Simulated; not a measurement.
Run report: MgCdTe$_{2}$, single-point calculation

MgCdTe$_{2}$ (4 atoms in the cell), computed with DFT, PBE, plane waves, PAW, no spin polarisation.

The structure derives from a Materials Project entry.

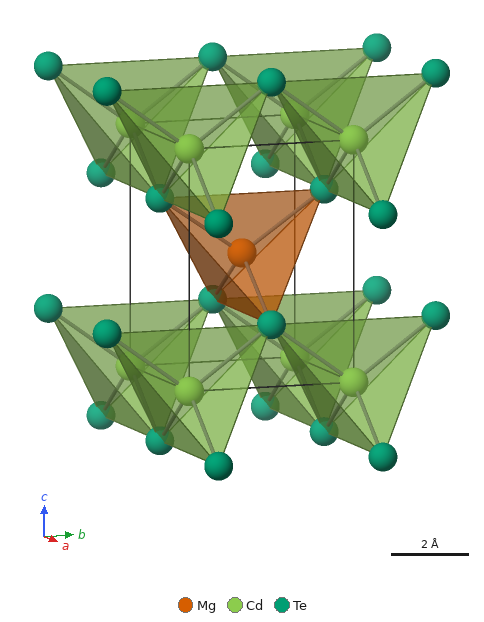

**Figure 1.** The input geometry (polyhedral view of the cell of the calculation, seen slightly off an axis; polyhedra are completed across the faces of the cell).

## The input
```yaml
crystal:
  lattice:
    - [4.5330232099, 0.0, 0.0]
    - [0.0, 4.5330232099, 0.0]
    - [0.0, 0.0, 6.3746268463]
  atoms:
    - { symbol: Mg, position: [0.5, 0.5, 0.5] }
    - { symbol: Cd, position: [0.0, 0.0, 0.0] }
    - { symbol: Te, position: [0.0, 0.5, 0.2560865045] }
    - { symbol: Te, position: [0.5, 0.0, 0.7439134955] }
basis:
  ecutwfc: 520.0
kpoints:
  mp_grid: { grid: [9, 9, 6] }
hamiltonian:
  xc: pbe
scf:
  occupations: { method: gaussian, width: 0.05 }
output:
  forces: true
  eigenvalues: true
  stress: true
```

Hardware: 1 thread of Intel Xeon (Sapphire Rapids), 64 GiB of memory available, shared host.

Launch command:
```bash
dft run input.yaml --threads 1 --pin off --max-ram 2048MiB --backend cpu --events-out ev --progress --plain --runs-dir out
```

## What the program printed
```
Engine: dft, x86_64-unknown-linux-gnu
Pseudopotentials: kind: paw
Pseudopotential: Mg, paw, valence charge 10, recommended cutoff 420 eV (normal), Mg.paw
Pseudopotential: Cd, paw, valence charge 20, recommended cutoff 420 eV (normal), Cd.paw
Pseudopotential: Te, paw, valence charge 16, recommended cutoff 420 eV (normal), Te.paw
Functional definition: PBE
  parameter kappa = 0.804
  parameter beta = 0.06672455060314922
  exchange = pbe_x(kappa = kappa, mu = beta*pi^2/3)
  correlation = pbe_c(beta = beta)
Crystal: 4 atoms, lattice volume = 130.988 Å³
Basis set: ecut = 520 eV, 3547 PW (Γ), exchange–correlation on 72×72×96 points (8 copies of the dense FFT grid, shifted against one another)
Bands: 38, of which v1, the nominal top of the filled ones, is band 31 counted from 1 (30 counted from 0)
Symmetry: 8 space group operations
Space group: P-4m2 (ITA 115), of the structure as read, at distance tolerance 5.1e-5 Å
k-points: 60 of 486 (time reversal used)
Non-local potential: Mg, projectors of the file, l = 0: 3, l = 1: 2, l = 2: 1
Non-local potential: Cd, projectors of the file, l = 0: 3, l = 1: 2, l = 2: 2, l = 3: 1
Non-local potential: Te, projectors of the file, l = 0: 2, l = 1: 2, l = 2: 2, l = 3: 2
PAW form: soft (Blöchl's): semilocal exchange-correlation on the pseudo side does not see the compensation charge
PAW one-centre angular grid: Mg, 110 points (default); XC on 64 Gauss nodes
PAW one-centre angular grid: Cd, 590 points (default); XC on 64 Gauss nodes
PAW one-centre angular grid: Te, 590 points (default); XC on 64 Gauss nodes
Initial density: superposition of atomic densities (neutral atoms: chi_scale 0, normalization atom), corrected by the library's trained network
Initial wavefunctions: pseudopotential atomic-orbital guess
Functional: x = pbe(κ = 0.804, μ = 0.2195149727645171), c = pbe(β = 0.06672455060314922)
SCF iter   1: F=—  HF=-24140.762794 eV  |F-HF|=—  |Δ(HF+E_count)|=         —  Δρ=1.07e-3  dr2=3.24e-3  ethr=1.77e-3  ⟨swp⟩=8.4  Hψ=10143  notcnv=0  defer=9
preconditioner: auto → Resta (q_TF=auto, 2.409 Å⁻¹)  ε∞=3.5  [insulator: Δε(μ)=1.628 eV  Ē_g=10.540 eV  σ=0.050 eV  W_gap=1.00  n_scr=28 (ndim 8)  ℏωp=16.5 eV  f_vac=0.147  D(μ)=0.00/eV (n_scr^D=0)  ε∞_Penn≈3.5]
SCF iter   2: F=—  HF=-24140.762433 eV  |F-HF|=—  |Δ(HF+E_count)|=   3.61e-4  Δρ=6.41e-4  dr2=1.20e-3  ethr=5.22e-6  ⟨swp⟩=2.3  Hψ=4198  notcnv=0  defer=33
SCF iter   3: F=—  HF=-24140.762318 eV  |F-HF|=—  |Δ(HF+E_count)|=   1.15e-4  Δρ=3.15e-4  dr2=1.17e-4  ethr=1.93e-6  ⟨swp⟩=2.0  Hψ=2937  notcnv=0  defer=4
automatic band count: iteration 3 solves 37 bands in place of 38: the levels show a gap, and the empty bands left out lie too high to hold charge; the band table lists the bands solved (type scf.n_extra_bands for more)
SCF iter   4: F=—  HF=-24140.762297 eV  |F-HF|=—  |Δ(HF+E_count)|=   2.11e-5  Δρ=1.16e-4  dr2=2.85e-5  ethr=1.88e-7  ⟨swp⟩=2.0  Hψ=2736  notcnv=0  defer=4
SCF iter   5: F=—  HF=-24140.762266 eV  |F-HF|=—  |Δ(HF+E_count)|=   3.10e-5  Δρ=4.79e-5  dr2=4.73e-6  ethr=4.60e-8  ⟨swp⟩=2.0  Hψ=3537  notcnv=0  defer=4
SCF iter   6: F=—  HF=-24140.762267 eV  |F-HF|=—  |Δ(HF+E_count)|=   1.17e-6  Δρ=1.49e-5  dr2=5.26e-7  ethr=7.64e-9  ⟨swp⟩=2.0  Hψ=3670  notcnv=0  defer=4
SCF iter   7: F=-24140.762268 eV  HF=-24140.762268 eV  |F-HF|=5.72e-8  |Δ(HF+E_count)|=   8.92e-7  Δρ=4.46e-6  dr2=2.14e-8  ethr=1.61e-10  ⟨swp⟩=8.5  Hψ=10322  notcnv=0
SCF 1 converged in 7 iterations: F = -24140.762268 eV  dr2 = 2.14e-8
  greatest PAW one-centre occupation: 1.000 electrons in one spin orbital (limit 2), on the Cd atom at site 1 (counted from 0), in its partial waves of l = 0
SCF converged after 7 iterations
Free energy (F): -24140.762268 eV
Harris-Foulkes:  -24140.762268 eV  (|F-HF|=5.72e-8)
Internal energy: -24140.762268 eV  (E = F + TS)
E sigma→0 (E₀):  -24140.762268 eV
Fermi energy:    7.108785 eV
--- Per-component energies (eV) ---
  E_band       = -1447.703851
  E_kinetic    = 943.631360
  E_local      = -8819.809975  (includes V_loc(G=0)·N_el)
  E_nonlocal   = -490.893164
  E_hartree    = 4358.937548
  E_xc         = -455.118272
  E_vxc        = -468.441338  (∫ρ·V_xc dr)
  E_paw        = -13701.499997  (= ΣΔE_a)
  E_vpaw       = -1330.064675  (= ΣTr[D̂ρ^β])
  E_aug_tail   = -0.000016  (compensation charges beyond the density's cutoff)
  E_ewald      = -5976.009753
  E_smearing   = -0.000000  (= −TS)
  E_closure    = -0.000000  (closes the sum)
  Σ components = -24140.762268   (vs F -24140.762268, Δ=0.00e0)
--- Forces (eV/Å), atoms counted from 1 ---
  atom   1  Mg    -0.00000000     0.00000000     0.00000000
  atom   2  Cd    -0.00000000     0.00000000     0.00000000
  atom   3  Te     0.00000000     0.00000000     0.05204428
  atom   4  Te     0.00000000     0.00000000    -0.05204428
  max |Σ_I F_I| component: 2.93e-17 eV/Å
--- Stress (GPa, compression-positive) ---
        3.120270       0.000000      -0.000000
        0.000000       3.120270       0.000000
       -0.000000       0.000000       3.097500
  P = ⅓ Tr σ = 3.1127 GPa (31.127 kbar)
--- Band table (eV; the first three rows and the last of 60) ---
  k-point 0: bands = ["-95.5814", "-68.9739", "-56.6423", "-56.6422", "-56.6422", "-35.7309", "-35.7281", "-35.7281", "-29.3143", "-29.3143", "-29.3135", "-29.3131", "-29.2862", "-29.2857", "-29.2771", "-29.2771", "-29.2700", "-29.2698", "-4.5389", "-3.8509", "-1.6678", "-1.6678", "-1.5377", "-1.4617", "-1.3313", "2.4903", "4.6573", "4.6573", "6.2295", "6.2877", "6.2877", "7.9288", "9.0417", "9.4736", "11.3535", "11.3535", "11.3633"]
  k-point 1: bands = ["-95.5814", "-68.9739", "-56.6423", "-56.6422", "-56.6422", "-35.7309", "-35.7281", "-35.7281", "-29.3143", "-29.3143", "-29.3135", "-29.3131", "-29.2862", "-29.2857", "-29.2771", "-29.2771", "-29.2700", "-29.2698", "-4.4963", "-3.8965", "-1.6687", "-1.6687", "-1.5367", "-1.4617", "-1.3725", "2.6687", "4.7346", "4.7346", "5.7247", "6.1432", "6.1432", "8.4371", "9.2058", "9.5891", "11.0470", "11.5982", "11.5982"]
  k-point 2: bands = ["-95.5814", "-68.9739", "-56.6423", "-56.6422", "-56.6422", "-35.7309", "-35.7281", "-35.7281", "-29.3143", "-29.3143", "-29.3134", "-29.3132", "-29.2861", "-29.2858", "-29.2771", "-29.2771", "-29.2701", "-29.2698", "-4.3797", "-4.0196", "-1.6704", "-1.6704", "-1.5329", "-1.4617", "-1.4508", "3.1287", "4.9046", "4.9490", "4.9490", "5.8052", "5.8052", "9.1320", "9.6959", "9.9149", "10.4423", "12.2371", "12.2371"]
  k-point 59: bands = ["-95.5814", "-68.9739", "-56.6423", "-56.6423", "-56.6423", "-35.7308", "-35.7281", "-35.7281", "-29.3146", "-29.3146", "-29.3125", "-29.3125", "-29.2862", "-29.2862", "-29.2780", "-29.2773", "-29.2693", "-29.2693", "-3.8756", "-3.8698", "-1.5793", "-1.5449", "-1.4866", "-1.2375", "-1.2225", "2.4144", "3.0851", "3.8876", "4.1058", "4.5388", "4.6039", "10.6337", "10.8796", "11.2214", "11.6933", "12.1519", "12.2109"]
```

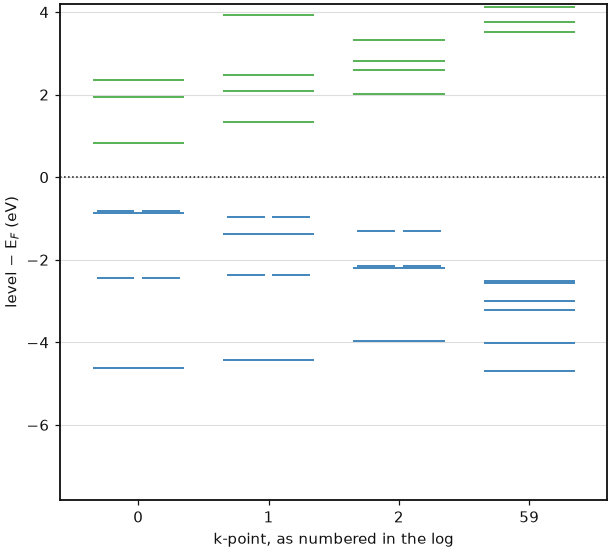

**Figure 2.** Kohn–Sham levels near the Fermi level (dotted) at the few k-points that the log prints; levels within 0.02 eV of each other stand side by side. Among these points the highest filled and lowest empty levels are 1.64 eV apart, which is the gap on the mesh.

## Key numbers

```json
{"quantity": "outcome", "value": "converged"}
{"quantity": "space group (tolerance 0.01 Å)", "value": "P-4m2 (115)"}
{"quantity": "electrons treated", "value": "62"}
{"quantity": "free energy", "value": "−24140.7623 eV"}
{"quantity": "Fermi energy", "value": "7.109 eV"}
{"quantity": "gap on the k-point mesh", "value": "1.64 eV"}
{"quantity": "pressure", "value": "3.11 GPa"}
{"quantity": "largest force (length of the vector)", "value": "0.052 eV/Å"}
{"quantity": "wall time", "value": "19 s"}
{"quantity": "peak memory", "value": "0.63 GiB"}
```

## Remarks

Settings chosen away from the usual ones: kpoints.mp_grid.grid set to [9, 9, 6] (from [6, 6, 4]).
